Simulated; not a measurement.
# KMg14SbO16: what the fields show

The calculation's input:

```
crystal:
  lattice:
    - [4.45312719, 0.0, 0.0]
    - [0.0, 8.72876021, 0.0]
    - [0.0, 0.0, 8.82505939]
  atoms:
    - { symbol: K, position: [0.0, 0.0, 0.0] }
    - { symbol: Mg, position: [0.0, 0.5, 0.0] }
    - { symbol: Mg, position: [0.0, 0.5, 0.5] }
    - { symbol: Mg, position: [0.5, 0.0, 0.23598252] }
    - { symbol: Mg, position: [0.5, 0.0, 0.76401748] }
    - { symbol: Mg, position: [0.5, 0.5, 0.24704152] }
    - { symbol: Mg, position: [0.5, 0.5, 0.75295848] }
    - { symbol: Mg, position: [0.5, 0.25322008, 0.0] }
    - { symbol: Mg, position: [0.5, 0.26144345, 0.5] }
    - { symbol: Mg, position: [0.5, 0.74677992, 0.0] }
    - { symbol: Mg, position: [0.5, 0.73855655, 0.5] }
    - { symbol: Mg, position: [0.0, 0.25868891, 0.24226126] }
    - { symbol: Mg, position: [0.0, 0.25868891, 0.75773874] }
    - { symbol: Mg, position: [0.0, 0.74131109, 0.24226126] }
    - { symbol: Mg, position: [0.0, 0.74131109, 0.75773874] }
    - { symbol: Sb, position: [0.0, 0.0, 0.5] }
    - { symbol: O, position: [0.0, 0.27608711, 0.0] }
    - { symbol: O, position: [0.0, 0.26540339, 0.5] }
    - { symbol: O, position: [0.0, 0.72391289, 0.0] }
    - { symbol: O, position: [0.0, 0.73459661, 0.5] }
    - { symbol: O, position: [0.5, 0.24970768, 0.25152869] }
    - { symbol: O, position: [0.5, 0.24970768, 0.74847131] }
    - { symbol: O, position: [0.5, 0.75029232, 0.25152869] }
    - { symbol: O, position: [0.5, 0.75029232, 0.74847131] }
    - { symbol: O, position: [0.5, 0.0, 0.0] }
    - { symbol: O, position: [0.5, 0.0, 0.5] }
    - { symbol: O, position: [0.5, 0.5, 0.0] }
    - { symbol: O, position: [0.5, 0.5, 0.5] }
    - { symbol: O, position: [0.0, 0.0, 0.25968911] }
    - { symbol: O, position: [0.0, 0.0, 0.74031089] }
    - { symbol: O, position: [0.0, 0.5, 0.25428477] }
    - { symbol: O, position: [0.0, 0.5, 0.74571523] }
basis:
  ecutwfc: 420
kpoints:
  mp_grid: { grid: [8, 4, 4] }
hamiltonian:
  xc: pbe
scf:
  occupations: { method: gaussian, width: 0.02 }
output:
  forces: true
  stress: true
  eigenvalues: true
  populations: true
  write_density: true
  write_potential: true
  elf: true
  volumetric_format: npy
```

Launched as:

```sh
dft run input.yaml --threads 4 --pin off --max-ram 7168MiB --backend cpu --events-out ev --progress --plain --runs-dir out
```

Below, planes, directions and counts refer to the conventional cell (a = 4.45 Å, b = 8.73 Å, c = 8.83 Å, α = 90.00°, β = 90.00°, γ = 90.00°).

Space group Pmmm; a cell that goes back to a database of computed crystals (as listed there, or changed since), not necessarily the ambient phase.

All numbers below come from an electronic-structure code, DFT PBE, scalar-relativistic, plane waves, PAW.

Core electrons are frozen (PAW), and the valence fields are smoothed inside the atomic spheres.

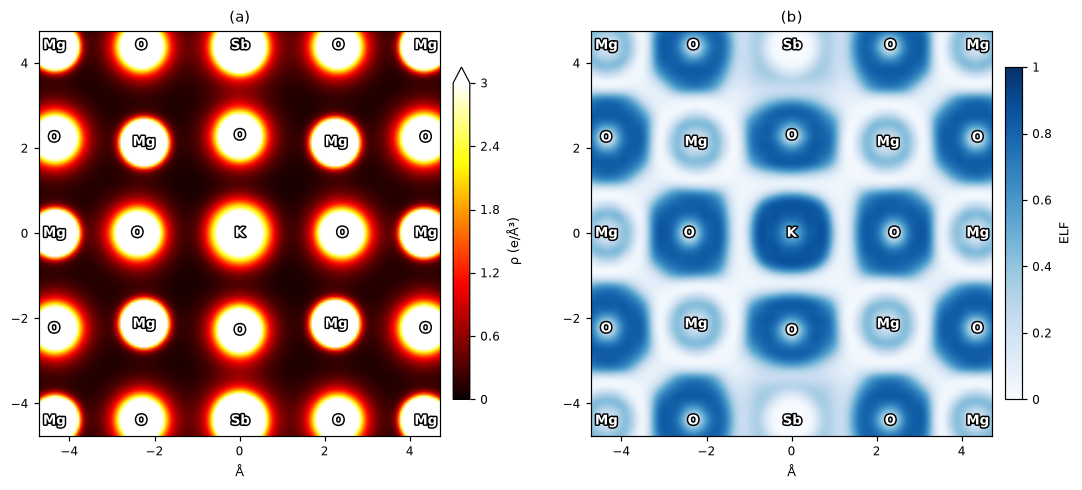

Figure 1. (a) valence pseudo-density; (b) electron localisation function on the (100) plane of the conventional cell.

Question: Describe what can be read from this map.

Answer:
- The section cuts through K, Mg, Sb and O sites.
- Mg–O (1.95 Å): the density is about 0.48 e/Å³ at the midpoint; the ELF peaks at about 0.85 in the valence shell of O, 0.7 Å from its nucleus, and is about 0.40 at the midpoint; an ionic contact with no shared pair.
- Sb–O (2.12 Å): ρ at the midpoint is about 0.63 e/Å³; the ELF peaks at about 0.80 in the valence shell of O, 0.6 Å from its nucleus, and is about 0.25 at the midpoint; no localised pair shows between them.
- Mg–O (2.05 Å): ρ is about 0.37 e/Å³ halfway; the ELF peaks at about 0.85 in the valence shell of O, 0.7 Å from its nucleus, and is about 0.35 at the midpoint: a largely ionic contact.
- Mg–O (2.11 Å): ρ at the midpoint is about 0.34 e/Å³; the ELF peaks at about 0.85 in the valence shell of O, 0.7 Å from its nucleus, and is about 0.35 at the midpoint; a closed-shell, largely ionic contact.
- Mg–O (2.17 Å): the density is about 0.29 e/Å³ at the midpoint; the ELF peaks at about 0.85 in the valence shell of O, 0.6 Å from its nucleus, and is about 0.35 at the midpoint; an ionic contact with no shared pair.
- Between the atoms the lowest density in this plane is 0.07 e/Å³.
- The features right at K lie inside the PAW spheres, where the map follows smoothed inner orbitals and isn't to be read closely.

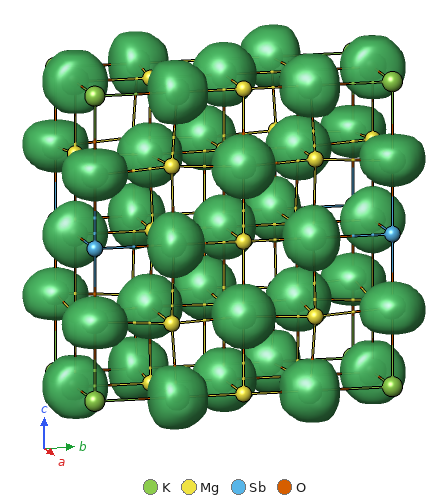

Figure 2. Isosurface of the electron localisation function at 0.7 (green), seen slightly off an axis. Core shells and regions of very low density are left out. Sticks mark near contacts.

Question: Where are the electrons localised?

Answer: At this value the surface marks out 16 regions wrapped around O (the valence shell of each), counted in one cell of 32 atoms. Any copies at cell faces, edges or corners count once.

Question: Does the calculation make it a metal, or give it a gap?

Answer: It is gapped, with a Kohn–Sham gap of 0.63 eV at the computed k-points, an upper bound to the gap of this method.

Cost: the PBE single point behind this (32 atoms in its input) needed 2 min (wall time) on 4 threads of Arm Neoverse N1, with a peak memory of 2.4 GiB. The host was shared with other jobs. The program was a development build.
